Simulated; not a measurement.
# Run report: NaCuO2, geometry relaxation (part 1 of 2)

NaCuO2 (C2/m, 4 atoms in the cell), computed with DFT PBE+U, scalar-relativistic, plane waves, PAW, Ueff = 4 eV on Cu d, spin-polarised.

The structure derives from an entry of the Crystallography Open Database. Figures and captions count atoms from 1; the log counts them from 0 in places.

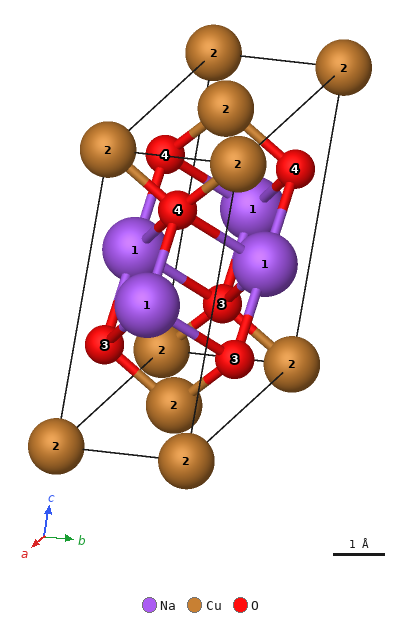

*The input geometry (ball-and-stick view of the cell 2 times as large as that of the calculation, set on its symmetry axes, seen slightly off an axis; atoms are numbered from 1 in the order of the input). An atom can appear more than once, as a periodic image.*

**Key numbers**

```tsv
quantity	value
outcome	converged
space group (tolerance 0.01 Å)	C2/m (12)
electrons treated	40
free energy	−9244.3737 eV
Fermi energy	6.843 eV
gap on the k-point mesh	0.73 eV
net moment of the cell	0.00 μB
integrated absolute moment	0.00 μB
pressure	3.44 GPa
final volume	45.80 Å³
largest force (length of the vector) at the end	0.006 eV/Å
final cell	a = 3.470 Å, b = 3.470 Å, c = 6.102 Å, α = 118.61°, β = 118.61°, γ = 46.96°
hardware	4 threads of Arm Neoverse V1, 24 GiB of memory available, shared host
wall time	21 s (CPU time 81 s)
peak memory	0.61 GiB
```

**Remarks**

Warnings of the run: some starting moments were not kept.

**Input file**
```yaml
crystal:
  lattice:
    - [3.177026605, -1.3739995229, 0.0]
    - [3.177026605, 1.3739995229, 0.0]
    - [-3.1215937693, 0.0, 5.2458253185]
  atoms:
    - { symbol: Na, position: [0.5, 0.5, 0.5] }
    - { symbol: Cu, position: [0.0, 0.0, 0.0], spin: 0.05 }
    - { symbol: O, position: [0.655, 0.655, 0.23] }
    - { symbol: O, position: [0.345, 0.345, 0.77] }
basis:
  ecutwfc: 420
  ecutrho_ratio: 4
kpoints:
  mp_grid: { grid: [10, 10, 4] }
hamiltonian:
  xc: pbe
  hubbard: { sites: [{ species: Cu, l: d, u_eff: 4.0 }] }
scf:
  occupations: { method: gaussian, width: 0.05 }
  lower_state_search: "off"
output:
  forces: true
  stress: true
  eigenvalues: true
  populations: true
magnetization:
  spin_polarized: true
relax:
  f_tol: 0.015
  max_steps: 40
  cell: { stress_tol: 0.15, fix: [volume] }
checkpoint:
  read: start.run
  write: ck
  compress: false
  write_wavefunctions: false
  write_every: 100000
```

Command:
```bash
dft run input.yaml --threads 4 --pin off --max-ram 8192MiB --backend cpu --events-out ev --progress --plain --runs-dir out
```

**What the program printed**
```
Warning: checkpoint.read: spin seed differs: saved 089b05870709…, current 687917f0ea2a…; the loaded state replaces the seed-built initial guess (but the starting_ns of a DFT+U solve that opens without the state's occupation matrices), so the run may converge into the producing seed's basin, or, where the symmetry group that follows from this deck's starting moments and starting_ns does not hold the saved magnetisation, lose that magnetisation at its first build. Where atoms have moved since the state was saved, this difference can also decide whether moments are moved with them. A self-consistent run of this deck without the state starts from its starting moments and, under a DFT+U term, its starting_ns
Na: projections on atomic orbitals take those of the free atom [He] 2s2 2p6 3s1, of charge +0.00 (hamiltonian.pseudopotentials.projection_atoms); the dataset's partial waves leave at most 1.8e-8 of an orbital's norm unspanned inside its sphere
Cu: projections on atomic orbitals take those of the free atom [Ne] 3s2 3p6 3d10 4s1, of charge +0.00 (hamiltonian.pseudopotentials.projection_atoms); the dataset's partial waves leave at most 2.0e-6 of an orbital's norm unspanned inside its sphere
O: projections on atomic orbitals take those of the free atom [He] 2s2 2p4, of charge +0.00 (hamiltonian.pseudopotentials.projection_atoms); the dataset's partial waves leave at most 1.9e-8 of an orbital's norm unspanned inside its sphere
Engine: dft, aarch64-unknown-linux-gnu
Pseudopotentials: kind: paw
Pseudopotential: Na, paw, valence charge 9, recommended cutoff 420 eV (normal), Na.paw
Pseudopotential: Cu, paw, valence charge 19, recommended cutoff 420 eV (normal), Cu.paw
Pseudopotential: O, paw, valence charge 6, recommended cutoff 420 eV (normal), O.paw
Functional definition: PBE
  parameter kappa = 0.804
  parameter beta = 0.06672455060314922
  exchange = pbe_x(kappa = kappa, mu = beta*pi^2/3)
  correlation = pbe_c(beta = beta)
Crystal: 4 atoms, lattice volume = 45.798 Å³
Basis set: ecut = 420 eV, 897 PW (Γ), exchange–correlation on 48×48×90 points (8 copies of the dense FFT grid, shifted against one another)
Bands: 25, of which v1, the nominal top of the filled ones, is band 20 counted from 1 (19 counted from 0)
Symmetry: 4 space group operations
Space group: C2/m (ITA 12), of the structure as read, at distance tolerance 3.6e-5 Å
Magnetic group: BNS 12.58 (UNI 65), of the structure as read, at distance tolerance 3.6e-5 Å
k-points: 117 of 400
Non-local potential: Na, projectors of the file, l = 0: 3, l = 1: 2, l = 2: 1
Non-local potential: Cu, projectors of the file, l = 0: 3, l = 1: 2, l = 2: 3, l = 3: 1
Non-local potential: O, projectors of the file, l = 0: 2, l = 1: 2, l = 2: 1
PAW form: soft (Blöchl's): semilocal exchange-correlation on the pseudo side does not see the compensation charge
PAW one-centre angular grid: Na, 110 points (default); XC on 64 Gauss nodes
PAW one-centre angular grid: Cu, 590 points (default); XC on 64 Gauss nodes
PAW one-centre angular grid: O, 110 points (default); XC on 64 Gauss nodes
Initial density: read from a saved state, or passed on in memory by an earlier SCF of this step, an earlier step, the calling program or the single point that the run made first
Starting moments: Σ|m| = 0.05 μB on 1 of 4 sites; this step starts from the density that it was given
Initial wavefunctions: pseudopotential atomic-orbital guess
Functional: x = pbe(κ = 0.804, μ = 0.2195149727645171), c = pbe(β = 0.06672455060314922)
iter 1 solved again at ethr=1.80e-7 eV; its pass at ethr=3.10e-3 eV (dr2=7.20e-5 eV) is discarded
SCF iter   1: F=—  HF=-9244.364561 eV  |F-HF|=—  |Δ(HF+E_count)|=         —  Δρ=4.41e-6 (↑4.41e-6 ↓4.39e-6)  dr2=3.96e-8  dr2_m=2.63e-12  M=0.000 μB ∫|m|=0.000 μB  β_m=0.30  ethr=1.80e-7  ⟨swp⟩=3.0  Hψ=39588  notcnv=0
eigensolver tolerance schedule: the retry pair's looser diagonalisation over-reported the residual by 1817.36 of it (diagonalisation noise at 0.12 of the residual, at the tolerance the schedule requests for it); recorded, not acted on — ethr = c·dr2/N_el stays at c = 1.0e-1
preconditioner: auto → Resta (q_TF=auto, 2.667 Å⁻¹)  ε∞=4.2  [insulator: Δε(μ)=0.746 eV  Ē_g=16.810 eV  σ=0.050 eV  W_gap=1.00  n_scr=18 (ndim 8)  ℏωp=30.1 eV  f_vac=0.079  D(μ)=0.00/eV (n_scr^D=0)  ε∞_Penn≈4.2]
spin=Collinear: Resta preconditioning applied to the charge; magnetization (m = ρ↑ − ρ↓) channel mixes plain (no charge-response kernel on spin).
SCF iter   2: F=-9244.364561 eV  HF=-9244.364561 eV  |F-HF|=2.79e-9  |Δ(HF+E_count)|=   2.27e-8  Δρ=3.33e-6 (↑3.32e-6 ↓3.33e-6)  dr2=2.18e-8  dr2_m=1.99e-12  M=0.000 μB ∫|m|=0.000 μB  ethr=9.90e-11  ⟨swp⟩=6.0  Hψ=22472  notcnv=0
WARN: the starting moments were not kept: the SCF closed with an absolute magnetisation of 2.5e-6 μB, where they sum to 0.05 μB in size (1 site). That is at most 0.1 of that sum. Measured as dr2_m measures the in/out step, that magnetisation stands 3.5e-12 eV from none, at or under the dr2_threshold of 1.0e-7 eV: it is no larger than a step whose dr2_m would equal this threshold. The system may hold no moment; this SCF shows only that its start led to no more than that. This SCF took its magnetisation from a saved state (the deck's checkpoint.read, a session's seed or a resume), or from the single point or search that the run made first, and not from the starting moments. Where the run's atoms have moved since that state, how it is taken is a key of its own (checkpoint.density_extrapolation: follow_atoms, where typed, takes the whole of its magnetisation to them with its atoms, but for some exceptions; the density_extrapolation keyword of a session's seed is the same key). To be rid of a resumed run's state, run its deck in a fresh run directory. To be rid of the state of a single point that the run made first, give starting moments in the input or, where a deck that gives them still makes one, type scf.lower_state_search: off. To try another start, run it without that state.
SCF 1 converged in 2 iterations: F = -9244.364561 eV  dr2 = 2.18e-8
  greatest PAW one-centre occupation: 1.000 electrons in one spin orbital (limit 2), on the Cu atom at site 1 (counted from 0), in its partial waves of l = 0
relax step   1: F+E_penalty+E_count = -9244.36456130 eV  Δ(F+E_penalty+E_count) = +0.000e0 eV  max|allowed force component| = 1.156e-1 eV/Å  Δτ_max = 0.0000 Å  P = +3.951 GPa  Ω = 45.798 Å³  fix = [volume]  reactions: volume +3.951 GPa  (2 SCF iters, dr2 threshold 1.00e-7 eV, accepted)
Basis set: ecut = 420 eV, 891 PW (Γ), exchange–correlation on 48×48×90 points (8 copies of the dense FFT grid, shifted against one another)
Initial density: handed on by an earlier stage of this run
Initial wavefunctions: those handed on with the density
iter 1 solved again at ethr=1.01e-6 eV; its pass at ethr=3.10e-3 eV (dr2=4.06e-4 eV) is discarded
SCF iter   1: F=—  HF=-9244.369076 eV  |F-HF|=—  |Δ(HF+E_count)|=         —  Δρ=9.47e-4 (↑9.47e-4 ↓9.43e-4)  dr2=3.96e-4  dr2_m=1.17e-7  M=0.000 μB ∫|m|=0.000 μB  β_m=0.30  ethr=1.01e-6  ⟨swp⟩=2.4  Hψ=28966  notcnv=0
preconditioner: auto → Resta (q_TF=auto, 2.667 Å⁻¹)  ε∞=4.2  [insulator: Δε(μ)=0.735 eV  Ē_g=16.804 eV  σ=0.050 eV  W_gap=1.00  n_scr=18 (ndim 8)  ℏωp=30.1 eV  f_vac=0.077  D(μ)=0.00/eV (n_scr^D=0)  ε∞_Penn≈4.2]
spin=Collinear: Resta preconditioning applied to the charge; magnetization (m = ρ↑ − ρ↓) channel mixes plain (no charge-response kernel on spin).
SCF iter   2: F=—  HF=-9244.369056 eV  |F-HF|=—  |Δ(HF+E_count)|=   2.00e-5  Δρ=6.29e-4 (↑6.29e-4 ↓6.26e-4)  dr2=1.69e-4  dr2_m=5.86e-8  M=0.000 μB ∫|m|=0.000 μB  β_m=0.46  ethr=9.89e-7  ⟨swp⟩=1.0  Hψ=5850  notcnv=0
SCF iter   3: F=—  HF=-9244.369069 eV  |F-HF|=—  |Δ(HF+E_count)|=   1.30e-5  Δρ=3.87e-4 (↑3.87e-4 ↓3.86e-4)  dr2=1.13e-4  dr2_m=1.21e-8  M=0.000 μB ∫|m|=0.000 μB  β_m=0.46  ethr=4.22e-7  ⟨swp⟩=2.0  Hψ=8190  notcnv=0
SCF iter   4: F=—  HF=-9244.369060 eV  |F-HF|=—  |Δ(HF+E_count)|=   8.82e-6  Δρ=5.12e-5 (↑5.12e-5 ↓5.11e-5)  dr2=4.29e-6  dr2_m=5.79e-11  M=0.000 μB ∫|m|=0.000 μB  β_m=0.64  ethr=2.83e-7  ⟨swp⟩=2.1  Hψ=8248  notcnv=0
SCF iter   5: F=—  HF=-9244.369061 eV  |F-HF|=—  |Δ(HF+E_count)|=   5.99e-7  Δρ=2.81e-5 (↑2.81e-5 ↓2.81e-5)  dr2=1.21e-6  dr2_m=1.46e-11  M=0.000 μB ∫|m|=0.000 μB  β_m=0.71  ethr=1.07e-8  ⟨swp⟩=2.5  Hψ=8909  notcnv=0
SCF iter   6: F=-9244.369061 eV  HF=-9244.369061 eV  |F-HF|=2.06e-8  |Δ(HF+E_count)|=   9.95e-9  Δρ=5.51e-6 (↑5.51e-6 ↓5.50e-6)  dr2=2.83e-8  dr2_m=2.37e-12  M=0.000 μB ∫|m|=0.000 μB  ethr=1.00e-9  ⟨swp⟩=5.0  Hψ=21533  notcnv=0
the starting moments were not kept: the SCF closed with an absolute magnetisation of 5.6e-7 μB, where they sum to 0.05 μB in size (1 site). That is at most 0.1 of that sum. Measured as dr2_m measures the in/out step, that magnetisation stands 2.3e-13 eV from none, at or under the dr2_threshold of 4.0e-7 eV: it is no larger than a step whose dr2_m would equal this threshold.
SCF 2 converged in 6 iterations: F = -9244.369061 eV  dr2 = 2.83e-8
relax step   2: F+E_penalty+E_count = -9244.36906072 eV  Δ(F+E_penalty+E_count) = -4.499e-3 eV  max|allowed force component| = 9.038e-2 eV/Å  Δτ_max = 0.0085 Å  P = +3.828 GPa  Ω = 45.798 Å³  energy of the carried Pulay correction = -7.925e-17 eV  fix = [volume]  reactions: volume +3.828 GPa  (6 SCF iters, dr2 threshold 4.00e-7 eV, accepted)
Basis set: ecut = 420 eV, 893 PW (Γ), exchange–correlation on 48×48×90 points (8 copies of the dense FFT grid, shifted against one another)
iter 1 solved again at ethr=7.70e-6 eV; its pass at ethr=3.10e-3 eV (dr2=3.08e-3 eV) is discarded
SCF iter   1: F=—  HF=-9244.373098 eV  |F-HF|=—  |Δ(HF+E_count)|=         —  Δρ=2.83e-3 (↑2.83e-3 ↓2.83e-3)  dr2=3.06e-3  dr2_m=2.00e-7  M=0.000 μB ∫|m|=0.000 μB  β_m=0.30  ethr=7.70e-6  ⟨swp⟩=1.0  Hψ=29050  notcnv=0
preconditioner: auto → Resta (q_TF=auto, 2.667 Å⁻¹)  ε∞=4.2  [insulator: Δε(μ)=0.721 eV  Ē_g=16.795 eV  σ=0.050 eV  W_gap=1.00  n_scr=18 (ndim 8)  ℏωp=30.1 eV  f_vac=0.079  D(μ)=0.00/eV (n_scr^D=0)  ε∞_Penn≈4.2]
spin=Collinear: Resta preconditioning applied to the charge; magnetization (m = ρ↑ − ρ↓) channel mixes plain (no charge-response kernel on spin).
SCF iter   2: F=—  HF=-9244.372925 eV  |F-HF|=—  |Δ(HF+E_count)|=   1.72e-4  Δρ=1.93e-3 (↑1.93e-3 ↓1.93e-3)  dr2=1.42e-3  dr2_m=9.97e-8  M=0.000 μB ∫|m|=0.000 μB  β_m=0.59  ethr=7.65e-6  ⟨swp⟩=1.0  Hψ=5850  notcnv=0
SCF iter   3: F=—  HF=-9244.373213 eV  |F-HF|=—  |Δ(HF+E_count)|=   2.87e-4  Δρ=1.15e-3 (↑1.15e-3 ↓1.15e-3)  dr2=1.54e-3  dr2_m=2.20e-9  M=0.000 μB ∫|m|=0.000 μB  β_m=0.43  ethr=3.55e-6  ⟨swp⟩=2.0  Hψ=8732  notcnv=0
SCF iter   4: F=—  HF=-9244.372945 eV  |F-HF|=—  |Δ(HF+E_count)|=   2.68e-4  Δρ=1.55e-4 (↑1.55e-4 ↓1.55e-4)  dr2=3.09e-5  dr2_m=1.49e-10  M=0.000 μB ∫|m|=0.000 μB  β_m=0.65  ethr=3.55e-6  ⟨swp⟩=2.0  Hψ=8204  notcnv=0
SCF iter   5: F=—  HF=-9244.372952 eV  |F-HF|=—  |Δ(HF+E_count)|=   6.54e-6  Δρ=4.99e-5 (↑4.99e-5 ↓4.99e-5)  dr2=3.78e-6  dr2_m=1.26e-11  M=0.000 μB ∫|m|=0.000 μB  β_m=0.71  ethr=7.74e-8  ⟨swp⟩=2.4  Hψ=7456  notcnv=0
SCF iter   6: F=-9244.372952 eV  HF=-9244.372952 eV  |F-HF|=1.29e-7  |Δ(HF+E_count)|=   5.61e-7  Δρ=1.42e-5 (↑1.42e-5 ↓1.42e-5)  dr2=2.18e-7  dr2_m=2.25e-12  M=0.000 μB ∫|m|=0.000 μB  ethr=1.00e-9  ⟨swp⟩=2.9  Hψ=20811  notcnv=0
the starting moments were not kept: the SCF closed with an absolute magnetisation of 1.3e-6 μB, where they sum to 0.05 μB in size (1 site). That is at most 0.1 of that sum. Measured as dr2_m measures the in/out step, that magnetisation stands 1.5e-12 eV from none, at or under the dr2_threshold of 4.0e-7 eV: it is no larger than a step whose dr2_m would equal this threshold.
SCF 3 converged in 6 iterations: F = -9244.372952 eV  dr2 = 2.18e-7
relax step   3: F+E_penalty+E_count = -9244.37295238 eV  Δ(F+E_penalty+E_count) = -3.892e-3 eV  max|allowed force component| = 1.491e-2 eV/Å  Δτ_max = 0.0271 Å  P = +3.591 GPa  Ω = 45.798 Å³  energy of the carried Pulay correction = -7.925e-17 eV  fix = [volume]  reactions: volume +3.591 GPa  (6 SCF iters, dr2 threshold 4.00e-7 eV, accepted)
iter 1 solved again at ethr=2.01e-6 eV; its pass at ethr=3.10e-3 eV (dr2=8.04e-4 eV) is discarded
```
